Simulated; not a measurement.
Single-point calculation, with input and output: CuO (part 1 of 2)

System: CuO (C2/c, 4 atoms in the cell).
Method: DFT PBE+U, scalar-relativistic, plane waves, PAW, Ueff = 4 eV on Cu d, spin-polarised.

The structure derives from an entry of the Crystallography Open Database. Figures and captions count atoms from 1; the log counts them from 0 in places.

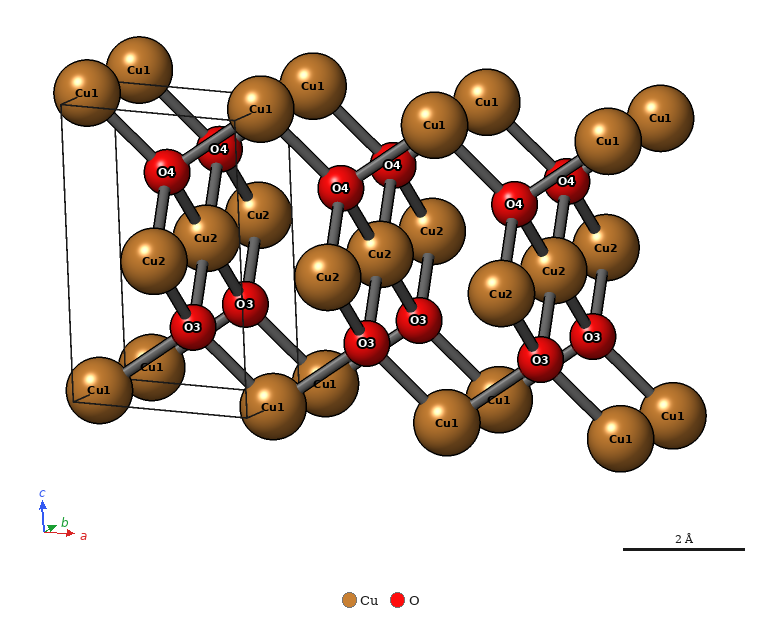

Figure 1. The structure (ball-and-stick view of the cell of the calculation, repeated 3 × 2 × 1, seen slightly off an axis; atoms are numbered from 1 in the order of the input).

## Key numbers

| quantity | value |
| --- | --- |
| outcome | converged |
| space group (tolerance 0.01 Å) | C2/c (15) |
| electrons treated | 50 |
| free energy | −14380.6964 eV |
| Fermi energy | 11.886 eV |
| gap on the k-point mesh | none (metallic) |
| net moment of the cell | 1.87 μB |
| integrated absolute moment | 1.91 μB |
| pressure | 8.37 GPa |
| largest force (length of the vector) | 0.081 eV/Å |
| hardware | 8 threads of Arm Neoverse V2, 24 GiB of memory available, shared host |
| wall time | 6 s (CPU time 42 s) |
| peak memory | 0.5 GiB |

## Remarks

Warnings of the run: no lower state was ruled out. The cell is under a pressure of 8.4 GPa at this level, so it is not at its volume of zero pressure.

## Input file
```yaml
crystal:
  lattice:
    - [2.34185, -1.7113, 0.0]
    - [2.34185, 1.7113, 0.0]
    - [-0.8500274268, 0.0, 5.0578693947]
  atoms:
    - { symbol: Cu, position: [0.0, 0.5, 0.0], spin: 1.0 }
    - { symbol: Cu, position: [0.5, 0.0, 0.5], spin: 1.0 }
    - { symbol: O, position: [0.5816, 0.4184, 0.25] }
    - { symbol: O, position: [0.4184, 0.5816, 0.75] }
basis:
  ecutwfc: 420
  ecutrho_ratio: 4
kpoints:
  mp_grid: { grid: [5, 5, 3] }
hamiltonian:
  xc: pbe
  hubbard: { sites: [{ species: Cu, l: d, u_eff: 4.0 }] }
scf:
  occupations: { method: gaussian, width: 0.05 }
output:
  forces: true
  stress: true
  eigenvalues: true
  populations: true
  hubbard: { sites: [{ species: Cu, l: d }] }
magnetization:
  spin_polarized: true
```

Command:
```bash
dft run input.yaml --threads 8 --pin off --max-ram 22528MiB --backend cpu --events-out ev --progress --plain --runs-dir out
```

## Output
```
Cu: projections on atomic orbitals take those of the free atom [Ne] 3s2 3p6 3d10 4s1, of charge +0.00 (hamiltonian.pseudopotentials.projection_atoms); the dataset's partial waves leave at most 2.0e-6 of an orbital's norm unspanned inside its sphere
O: projections on atomic orbitals take those of the free atom [He] 2s2 2p4, of charge +0.00 (hamiltonian.pseudopotentials.projection_atoms); the dataset's partial waves leave at most 1.9e-8 of an orbital's norm unspanned inside its sphere
Engine: dft, aarch64-unknown-linux-gnu
Pseudopotentials: kind: paw
Pseudopotential: Cu, paw, valence charge 19, recommended cutoff 420 eV (normal), Cu.paw
Pseudopotential: O, paw, valence charge 6, recommended cutoff 420 eV (normal), O.paw
Functional definition: PBE
  parameter kappa = 0.804
  parameter beta = 0.06672455060314922
  exchange = pbe_x(kappa = kappa, mu = beta*pi^2/3)
  correlation = pbe_c(beta = beta)
Crystal: 4 atoms, lattice volume = 40.540 Å³
Basis set: ecut = 420 eV, 787 PW (Γ), exchange–correlation on 40×40×72 points (8 copies of the dense FFT grid, shifted against one another)
Bands: 32, of which v1, the nominal top of the filled ones, is band 25 counted from 1 (24 counted from 0)
Symmetry: 4 space group operations
Space group: C2/c (ITA 15), of the structure as read, at distance tolerance 3.4e-5 Å
Magnetic group: BNS 15.85 (UNI 92), of the structure as read, at distance tolerance 3.4e-5 Å
k-points: 24 of 75
Non-local potential: Cu, projectors of the file, l = 0: 3, l = 1: 2, l = 2: 3, l = 3: 1
Non-local potential: O, projectors of the file, l = 0: 2, l = 1: 2, l = 2: 1
PAW form: soft (Blöchl's): semilocal exchange-correlation on the pseudo side does not see the compensation charge
PAW one-centre angular grid: Cu, 590 points (default); XC on 64 Gauss nodes
PAW one-centre angular grid: O, 110 points (default); XC on 64 Gauss nodes
Initial density: superposition of atomic densities (chi_scale 0.1, normalization cell, long waves kept (reshape's long-wave potential 0.00 eV rms))
Starting moments: Σ|m| = 2 μB on 2 of 4 sites
Initial wavefunctions: pseudopotential atomic-orbital guess
Functional: x = pbe(κ = 0.804, μ = 0.2195149727645171), c = pbe(β = 0.06672455060314922)
iter 1 solved again at ethr=2.13e-3 eV; its pass at ethr=3.10e-3 eV (dr2=1.06e0 eV) is discarded
SCF iter   1: F=—  HF=-14379.932730 eV  |F-HF|=—  |Δ(HF+E_count)|=         —  Δρ=1.09e-1 (↑7.28e-2 ↓1.09e-1)  dr2=1.07e0  dr2_m=2.77e0  M=0.495 μB ∫|m|=0.539 μB  β_m=0.30  ethr=2.13e-3  ⟨swp⟩=1.1  Hψ=7368  notcnv=0
preconditioner: auto → Kerker (q_TF=auto, 2.825 Å⁻¹)  [metal: Δε(μ)=0.036 eV  Ē_g=14.276 eV  σ=0.050 eV  W_gap=0.38  n_scr=20 (ndim 8)  ℏωp=34.0 eV  f_vac=0.000  D(μ)=1.58/eV (n_scr^D=12)]
spin=Collinear: Kerker preconditioning applied to the charge; magnetization (m = ρ↑ − ρ↓) channel mixes plain (no charge-response kernel on spin).
SCF iter   2: F=—  HF=-14380.100271 eV  |F-HF|=—  |Δ(HF+E_count)|=   1.68e-1  Δρ=6.51e-2 (↑6.51e-2 ↓5.53e-2)  dr2=1.35e-1  dr2_m=1.21e0  M=0.581 μB ∫|m|=0.621 μB  β_m=0.30  ethr=2.13e-3  ⟨swp⟩=2.4  Hψ=2317  notcnv=0
SCF iter   3: F=—  HF=-14380.328820 eV  |F-HF|=—  |Δ(HF+E_count)|=   2.29e-1  Δρ=4.71e-2 (↑4.71e-2 ↓3.87e-2)  dr2=8.44e-2  dr2_m=6.07e-1  M=0.590 μB ∫|m|=0.627 μB  β_m=0.30  ethr=2.71e-4  ⟨swp⟩=2.5  Hψ=2735  notcnv=0  defer=84
SCF iter   4: F=—  HF=-14380.522723 eV  |F-HF|=—  |Δ(HF+E_count)|=   1.94e-1  Δρ=3.05e-2 (↑3.05e-2 ↓2.51e-2)  dr2=1.67e-2  dr2_m=2.84e-1  M=0.617 μB ∫|m|=0.650 μB  β_m=0.30  ethr=1.69e-4  ⟨swp⟩=2.4  Hψ=2707  notcnv=0  defer=84
SCF iter   5: F=—  HF=-14380.567489 eV  |F-HF|=—  |Δ(HF+E_count)|=   4.48e-2  Δρ=2.26e-2 (↑2.26e-2 ↓1.61e-2)  dr2=1.82e-2  dr2_m=1.38e-1  M=0.631 μB ∫|m|=0.661 μB  β_m=0.30  ethr=3.34e-5  ⟨swp⟩=2.0  Hψ=2208  notcnv=0  defer=86
SCF iter   6: F=—  HF=-14380.587011 eV  |F-HF|=—  |Δ(HF+E_count)|=   1.95e-2  Δρ=1.65e-2 (↑1.27e-2 ↓1.65e-2)  dr2=5.75e-3  dr2_m=7.80e-2  M=0.622 μB ∫|m|=0.650 μB  β_m=0.30  ethr=3.34e-5  ⟨swp⟩=2.2  Hψ=2446  notcnv=0  defer=86
SCF iter   7: F=—  HF=-14380.601600 eV  |F-HF|=—  |Δ(HF+E_count)|=   1.46e-2  Δρ=1.17e-2 (↑8.64e-3 ↓1.17e-2)  dr2=2.37e-3  dr2_m=3.84e-2  M=0.630 μB ∫|m|=0.657 μB  β_m=0.30  ethr=1.15e-5  ⟨swp⟩=2.0  Hψ=2589  notcnv=0  defer=88
SCF iter   8: F=—  HF=-14380.608490 eV  |F-HF|=—  |Δ(HF+E_count)|=   6.89e-3  Δρ=7.80e-3 (↑6.12e-3 ↓7.80e-3)  dr2=6.36e-4  dr2_m=1.80e-2  M=0.640 μB ∫|m|=0.666 μB  β_m=1.00  ethr=4.75e-6  ⟨swp⟩=1.0  Hψ=1448  notcnv=0  defer=88
SCF iter   9: F=—  HF=-14380.611154 eV  |F-HF|=—  |Δ(HF+E_count)|=   2.66e-3  Δρ=1.68e-3 (↑1.40e-3 ↓1.68e-3)  dr2=2.29e-3  dr2_m=9.34e-5  M=0.648 μB ∫|m|=0.676 μB  β_m=1.00  ethr=1.27e-6  ⟨swp⟩=2.0  Hψ=2681  notcnv=0  defer=88
SCF iter  10: F=—  HF=-14380.613593 eV  |F-HF|=—  |Δ(HF+E_count)|=   2.44e-3  Δρ=6.36e-4 (↑4.37e-4 ↓6.36e-4)  dr2=2.65e-5  dr2_m=9.91e-5  M=0.658 μB ∫|m|=0.686 μB  β_m=1.00  ethr=1.27e-6  ⟨swp⟩=2.3  Hψ=2374  notcnv=0  defer=88
SCF iter  11: F=—  HF=-14380.615417 eV  |F-HF|=—  |Δ(HF+E_count)|=   1.82e-3  Δρ=5.84e-4 (↑2.69e-4 ↓5.84e-4)  dr2=1.28e-4  dr2_m=3.51e-5  M=0.665 μB ∫|m|=0.692 μB  β_m=1.00  ethr=5.30e-8  ⟨swp⟩=2.0  Hψ=2657  notcnv=0  defer=88
SCF iter  12: F=—  HF=-14380.616381 eV  |F-HF|=—  |Δ(HF+E_count)|=   9.65e-4  Δρ=2.01e-4 (↑2.01e-4 ↓2.01e-4)  dr2=1.07e-5  dr2_m=1.15e-5  M=0.669 μB ∫|m|=0.695 μB  β_m=1.00  ethr=5.30e-8  ⟨swp⟩=2.0  Hψ=2673  notcnv=0  defer=88
SCF iter  13: F=—  HF=-14380.616945 eV  |F-HF|=—  |Δ(HF+E_count)|=   5.64e-4  Δρ=5.90e-4 (↑2.22e-4 ↓5.90e-4)  dr2=1.10e-4  dr2_m=3.88e-5  M=0.675 μB ∫|m|=0.701 μB  β_m=1.00  ethr=2.14e-8  ⟨swp⟩=2.0  Hψ=2670  notcnv=0  defer=88
SCF iter  14: F=—  HF=-14380.617315 eV  |F-HF|=—  |Δ(HF+E_count)|=   3.70e-4  Δρ=6.29e-4 (↑2.67e-4 ↓6.29e-4)  dr2=1.70e-4  dr2_m=3.39e-5  M=0.681 μB ∫|m|=0.706 μB  β_m=1.00  ethr=2.14e-8  ⟨swp⟩=2.0  Hψ=2648  notcnv=0  defer=88
SCF iter  15: F=—  HF=-14380.617527 eV  |F-HF|=—  |Δ(HF+E_count)|=   2.12e-4  Δρ=3.04e-4 (↑1.86e-4 ↓3.04e-4)  dr2=1.03e-5  dr2_m=2.02e-5  M=0.686 μB ∫|m|=0.711 μB  β_m=0.30  ethr=2.14e-8  ⟨swp⟩=2.0  Hψ=2625  notcnv=0  defer=88
Mixer restart at iter 15: flushing history
spin-set hold released at iteration 15 (site moments' squared step at or under half its running peak, from the soft ceiling on): the magnetisation degrees of freedom join the quasi-Newton model from the next iteration; the mixer history was flushed
SCF iter  16: F=—  HF=-14380.617710 eV  |F-HF|=—  |Δ(HF+E_count)|=   1.83e-4  Δρ=5.68e-4 (↑3.83e-4 ↓5.68e-4)  dr2=2.68e-5  dr2_m=7.95e-5  M=0.692 μB ∫|m|=0.717 μB  β_m=0.65  ethr=2.07e-8  ⟨swp⟩=2.1  Hψ=2083  notcnv=0  defer=88
SCF iter  17: F=—  HF=-14380.617887 eV  |F-HF|=—  |Δ(HF+E_count)|=   1.77e-4  Δρ=9.05e-4 (↑6.35e-4 ↓9.05e-4)  dr2=6.17e-5  dr2_m=2.10e-4  M=0.699 μB ∫|m|=0.724 μB  β_m=0.40  ethr=2.07e-8  ⟨swp⟩=2.1  Hψ=2077  notcnv=0  defer=88
SCF iter  18: F=—  HF=-14380.618052 eV  |F-HF|=—  |Δ(HF+E_count)|=   1.65e-4  Δρ=1.03e-3 (↑6.37e-4 ↓1.03e-3)  dr2=1.10e-4  dr2_m=2.38e-4  M=0.709 μB ∫|m|=0.734 μB  β_m=0.22  ethr=2.07e-8  ⟨swp⟩=2.0  Hψ=2457  notcnv=0  defer=88
SCF iter  19: F=—  HF=-14380.618298 eV  |F-HF|=—  |Δ(HF+E_count)|=   2.46e-4  Δρ=1.09e-3 (↑9.49e-4 ↓1.09e-3)  dr2=3.19e-5  dr2_m=3.81e-4  M=0.724 μB ∫|m|=0.748 μB  β_m=0.13  ethr=2.07e-8  ⟨swp⟩=2.0  Hψ=2654  notcnv=0  defer=88
SCF iter  20: F=—  HF=-14380.618485 eV  |F-HF|=—  |Δ(HF+E_count)|=   1.87e-4  Δρ=8.17e-4 (↑7.70e-4 ↓8.17e-4)  dr2=5.09e-6  dr2_m=2.32e-4  M=0.738 μB ∫|m|=0.763 μB  β_m=0.19  ethr=2.07e-8  ⟨swp⟩=2.0  Hψ=2685  notcnv=0  defer=88
SCF iter  21: F=—  HF=-14380.618073 eV  |F-HF|=—  |Δ(HF+E_count)|=   4.12e-4  Δρ=1.11e-3 (↑8.72e-4 ↓1.11e-3)  dr2=4.35e-5  dr2_m=3.59e-4  M=0.709 μB ∫|m|=0.733 μB  β_m=0.23  ethr=1.02e-8  ⟨swp⟩=2.7  Hψ=2825  notcnv=0  defer=88
SCF iter  22: F=—  HF=-14380.617518 eV  |F-HF|=—  |Δ(HF+E_count)|=   5.55e-4  Δρ=7.99e-4 (↑6.41e-4 ↓7.99e-4)  dr2=2.04e-5  dr2_m=1.89e-4  M=0.680 μB ∫|m|=0.704 μB  β_m=0.02  ethr=1.02e-8  ⟨swp⟩=2.4  Hψ=2771  notcnv=0  defer=88
SCF iter  23: F=—  HF=-14380.617916 eV  |F-HF|=—  |Δ(HF+E_count)|=   3.98e-4  Δρ=1.32e-3 (↑7.86e-4 ↓1.32e-3)  dr2=1.05e-4  dr2_m=4.00e-4  M=0.699 μB ∫|m|=0.723 μB  β_m=0.05  ethr=1.02e-8  ⟨swp⟩=2.4  Hψ=2781  notcnv=0  defer=88
SCF iter  24: F=—  HF=-14380.618830 eV  |F-HF|=—  |Δ(HF+E_count)|=   9.14e-4  Δρ=1.81e-3 (↑1.39e-3 ↓1.81e-3)  dr2=1.52e-4  dr2_m=9.24e-4  M=0.755 μB ∫|m|=0.779 μB  β_m=0.06  ethr=1.02e-8  ⟨swp⟩=3.1  Hψ=3104  notcnv=0  defer=88
SCF iter  25: F=—  HF=-14380.622093 eV  |F-HF|=—  |Δ(HF+E_count)|=   3.26e-3  Δρ=3.73e-3 (↑2.81e-3 ↓3.73e-3)  dr2=1.05e-3  dr2_m=3.73e-3  M=0.886 μB ∫|m|=0.911 μB  β_m=0.07  ethr=1.02e-8  ⟨swp⟩=3.0  Hψ=3507  notcnv=0  defer=88  recentre
SCF iter  26: F=—  HF=-14380.618996 eV  |F-HF|=—  |Δ(HF+E_count)|=   3.10e-3  Δρ=1.95e-3 (↑1.60e-3 ↓1.95e-3)  dr2=1.65e-4  dr2_m=1.13e-3  M=0.764 μB ∫|m|=0.788 μB  β_m=0.02  ethr=1.02e-8  ⟨swp⟩=3.0  Hψ=3539  notcnv=0  defer=88
SCF iter  27: F=—  HF=-14380.618205 eV  |F-HF|=—  |Δ(HF+E_count)|=   7.91e-4  Δρ=1.27e-3 (↑1.15e-3 ↓1.27e-3)  dr2=1.86e-5  dr2_m=5.43e-4  M=0.717 μB ∫|m|=0.740 μB  β_m=0.05  ethr=1.02e-8  ⟨swp⟩=2.3  Hψ=2791  notcnv=0  defer=88
SCF iter  28: F=—  HF=-14380.616684 eV  |F-HF|=—  |Δ(HF+E_count)|=   1.52e-3  Δρ=1.98e-3 (↑1.60e-3 ↓1.98e-3)  dr2=1.89e-4  dr2_m=1.15e-3  M=0.655 μB ∫|m|=0.676 μB  β_m=0.01  ethr=1.02e-8  ⟨swp⟩=3.0  Hψ=3447  notcnv=0  defer=88  recentre
SCF iter  29: F=—  HF=-14380.619931 eV  |F-HF|=—  |Δ(HF+E_count)|=   3.25e-3  Δρ=2.51e-3 (↑1.94e-3 ↓2.51e-3)  dr2=3.38e-4  dr2_m=1.77e-3  M=0.808 μB ∫|m|=0.833 μB  β_m=0.00  ethr=1.02e-8  ⟨swp⟩=3.0  Hψ=3704  notcnv=0  defer=88
SCF iter  30: F=—  HF=-14380.620970 eV  |F-HF|=—  |Δ(HF+E_count)|=   1.04e-3  Δρ=2.78e-3 (↑2.06e-3 ↓2.78e-3)  dr2=4.02e-4  dr2_m=2.10e-3  M=0.849 μB ∫|m|=0.875 μB  β_m=0.00  ethr=1.02e-8  ⟨swp⟩=2.9  Hψ=3216  notcnv=0  defer=88
SCF iter  31: F=—  HF=-14380.628574 eV  |F-HF|=—  |Δ(HF+E_count)|=   7.60e-3  Δρ=5.24e-3 (↑3.84e-3 ↓5.24e-3)  dr2=3.54e-3  dr2_m=6.70e-3  M=1.037 μB ∫|m|=1.064 μB  β_m=0.00  ethr=1.02e-8  ⟨swp⟩=3.0  Hψ=3703  notcnv=0  defer=88  recentre
SCF iter  32: F=—  HF=-14380.624586 eV  |F-HF|=—  |Δ(HF+E_count)|=   3.99e-3  Δρ=4.53e-3 (↑3.37e-3 ↓4.53e-3)  dr2=1.49e-3  dr2_m=5.50e-3  M=0.949 μB ∫|m|=0.974 μB  β_m=0.01  ethr=1.02e-8  ⟨swp⟩=3.0  Hψ=3558  notcnv=0  defer=88
SCF iter  33: F=—  HF=-14380.632214 eV  |F-HF|=—  |Δ(HF+E_count)|=   7.63e-3  Δρ=4.98e-3 (↑4.20e-3 ↓4.98e-3)  dr2=5.22e-3  dr2_m=6.14e-3  M=1.119 μB ∫|m|=1.148 μB  β_m=0.01  ethr=1.02e-8  ⟨swp⟩=3.0  Hψ=3771  notcnv=0  defer=88
SCF iter  34: F=—  HF=-14380.640234 eV  |F-HF|=—  |Δ(HF+E_count)|=   8.02e-3  Δρ=9.15e-3 (↑7.48e-3 ↓9.15e-3)  dr2=2.11e-2  dr2_m=1.93e-2  M=1.368 μB ∫|m|=1.400 μB  β_m=0.00  ethr=1.02e-8  ⟨swp⟩=3.1  Hψ=3862  notcnv=0  defer=87  recentre
SCF iter  35: F=—  HF=-14380.638324 eV  |F-HF|=—  |Δ(HF+E_count)|=   1.91e-3  Δρ=7.68e-3 (↑6.38e-3 ↓7.68e-3)  dr2=1.47e-2  dr2_m=1.38e-2  M=1.317 μB ∫|m|=1.349 μB  β_m=0.00  ethr=1.02e-8  ⟨swp⟩=2.0  Hψ=2844  notcnv=0  defer=87
SCF iter  36: F=—  HF=-14380.631466 eV  |F-HF|=—  |Δ(HF+E_count)|=   6.86e-3  Δρ=3.47e-3 (↑3.47e-3 ↓3.04e-3)  dr2=2.71e-3  dr2_m=2.85e-3  M=1.121 μB ∫|m|=1.153 μB  β_m=0.00  ethr=1.02e-8  ⟨swp⟩=3.0  Hψ=3491  notcnv=0  defer=87
SCF iter  37: F=—  HF=-14380.619823 eV  |F-HF|=—  |Δ(HF+E_count)|=   1.16e-2  Δρ=2.32e-3 (↑1.94e-3 ↓2.32e-3)  dr2=3.20e-4  dr2_m=1.60e-3  M=0.804 μB ∫|m|=0.829 μB  β_m=0.00  ethr=1.02e-8  ⟨swp⟩=3.9  Hψ=4520  notcnv=0  defer=86
SCF iter  38: F=—  HF=-14380.620064 eV  |F-HF|=—  |Δ(HF+E_count)|=   2.41e-4  Δρ=2.27e-3 (↑2.03e-3 ↓2.27e-3)  dr2=3.01e-4  dr2_m=1.63e-3  M=0.814 μB ∫|m|=0.839 μB  β_m=0.00  ethr=1.02e-8  ⟨swp⟩=2.0  Hψ=2769  notcnv=0  defer=86
SCF iter  39: F=—  HF=-14380.620774 eV  |F-HF|=—  |Δ(HF+E_count)|=   7.10e-4  Δρ=2.79e-3 (↑2.15e-3 ↓2.79e-3)  dr2=4.91e-4  dr2_m=2.13e-3  M=0.844 μB ∫|m|=0.870 μB  β_m=0.00  ethr=1.02e-8  ⟨swp⟩=2.8  Hψ=2926  notcnv=0  defer=86
SCF iter  40: F=—  HF=-14380.619700 eV  |F-HF|=—  |Δ(HF+E_count)|=   1.07e-3  Δρ=2.26e-3 (↑1.83e-3 ↓2.26e-3)  dr2=3.25e-4  dr2_m=1.47e-3  M=0.798 μB ∫|m|=0.823 μB  β_m=0.00  ethr=1.02e-8  ⟨swp⟩=3.1  Hψ=3276  notcnv=0  defer=86
SCF iter  41: F=—  HF=-14380.621300 eV  |F-HF|=—  |Δ(HF+E_count)|=   1.60e-3  Δρ=2.73e-3 (↑2.21e-3 ↓2.73e-3)  dr2=1.92e-4  dr2_m=2.24e-3  M=0.860 μB ∫|m|=0.885 μB  β_m=0.00  ethr=1.02e-8  ⟨swp⟩=3.0  Hψ=3375  notcnv=0  defer=86
SCF iter  42: F=—  HF=-14380.619811 eV  |F-HF|=—  |Δ(HF+E_count)|=   1.49e-3  Δρ=1.83e-3 (↑1.45e-3 ↓1.83e-3)  dr2=1.30e-4  dr2_m=9.74e-4  M=0.806 μB ∫|m|=0.831 μB  β_m=0.01  ethr=1.02e-8  ⟨swp⟩=3.1  Hψ=3296  notcnv=0  defer=86
SCF iter  43: F=—  HF=-14380.619161 eV  |F-HF|=—  |Δ(HF+E_count)|=   6.50e-4  Δρ=1.83e-3 (↑1.42e-3 ↓1.83e-3)  dr2=2.12e-4  dr2_m=9.32e-4  M=0.774 μB ∫|m|=0.798 μB  β_m=0.00  ethr=1.02e-8  ⟨swp⟩=2.7  Hψ=2950  notcnv=0  defer=86
SCF iter  44: F=—  HF=-14380.619269 eV  |F-HF|=—  |Δ(HF+E_count)|=   1.08e-4  Δρ=1.44e-3 (↑1.02e-3 ↓1.44e-3)  dr2=1.64e-4  dr2_m=5.31e-4  M=0.787 μB ∫|m|=0.812 μB  β_m=0.01  ethr=1.02e-8  ⟨swp⟩=2.0  Hψ=2653  notcnv=0  defer=86
SCF iter  45: F=—  HF=-14380.617545 eV  |F-HF|=—  |Δ(HF+E_count)|=   1.72e-3  Δρ=9.84e-4 (↑6.41e-4 ↓9.84e-4)  dr2=7.93e-5  dr2_m=2.29e-4  M=0.682 μB ∫|m|=0.706 μB  β_m=0.03  ethr=1.02e-8  ⟨swp⟩=3.0  Hψ=3412  notcnv=0  defer=86
SCF iter  46: F=—  HF=-14380.615272 eV  |F-HF|=—  |Δ(HF+E_count)|=   2.27e-3  Δρ=2.33e-3 (↑1.67e-3 ↓2.33e-3)  dr2=3.93e-4  dr2_m=1.40e-3  M=0.615 μB ∫|m|=0.636 μB  β_m=0.02  ethr=1.02e-8  ⟨swp⟩=3.0  Hψ=3523  notcnv=0  defer=86  recentre
SCF iter  47: F=—  HF=-14380.619655 eV  |F-HF|=—  |Δ(HF+E_count)|=   4.38e-3  Δρ=2.46e-3 (↑1.73e-3 ↓2.46e-3)  dr2=4.33e-4  dr2_m=1.54e-3  M=0.796 μB ∫|m|=0.821 μB  β_m=0.02  ethr=1.02e-8  ⟨swp⟩=3.0  Hψ=3856  notcnv=0  defer=86
```
